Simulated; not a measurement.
System: LaVO$_{4}$.

```
CELL_PARAMETERS angstrom
6.66116 0.00000 0.01346
0.00000 7.24529 0.00000
-4.85203 0.00000 6.76326
ATOMIC_POSITIONS crystal
La 0.82484 0.15639 0.72184
La 0.17516 0.65639 0.77816
La 0.17516 0.84361 0.27816
La 0.82484 0.34361 0.22184
V 0.31368 0.16526 0.69894
V 0.68632 0.66526 0.80106
V 0.68632 0.83474 0.30106
V 0.31368 0.33474 0.19894
O 0.81955 0.49762 0.74495
O 0.18045 0.99762 0.75505
O 0.18045 0.50238 0.25505
O 0.81955 0.00238 0.24495
O 0.61124 0.27865 0.38216
O 0.38876 0.77865 0.11784
O 0.38876 0.72135 0.61784
O 0.61124 0.22135 0.88216
O 0.65617 0.89460 0.48281
O 0.34383 0.39460 0.01719
O 0.34383 0.10540 0.51719
O 0.65617 0.60540 0.98281
O 0.89084 0.84474 0.88650
O 0.10916 0.34474 0.61350
O 0.10916 0.15526 0.11350
O 0.89084 0.65526 0.38650
```

Space group P2₁/c; computed pressure about 2 GPa in this cell; computed without spin polarisation.

Level of theory: DFT r2SCAN, scalar-relativistic, plane waves, PAW.

Q: What will maps of the valence pseudo-density and electron localisation function show?

A: La–O (2.65 Å): the density is about 0.26 e/Å³ at the midpoint; the ELF is about 0.15 at the midpoint; an ionic contact with no shared pair.

Q: Does the calculation give a band gap?

A: It is gapped, with a Kohn–Sham gap of 3.9 eV on the k-point mesh (the band edges may lie off the mesh, which would make the gap smaller).

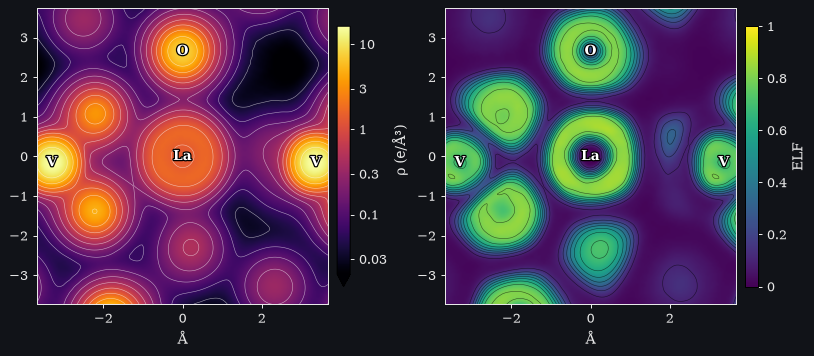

Computed valence pseudo-density and electron localisation function on the (010) plane of the conventional cell, in this order. Atoms just off the plane (O, 0.4 Å away) can leave unmarked features too.

The density is the valence pseudo-density of a PAW calculation; it isn't the true density close to the nuclei.

The r2SCAN single point behind this (24 atoms in its input) took 57 s of wall time on 8 threads of Intel Xeon 6975P-C (Granite Rapids), with a peak memory of 5.6 GiB. The command was `dft run input.yaml --threads 8 --pin off --max-ram 22528MiB --backend cpu --events-out ev --progress --plain --runs-dir out`. The host was shared, so the time is rough. The program was a development build.
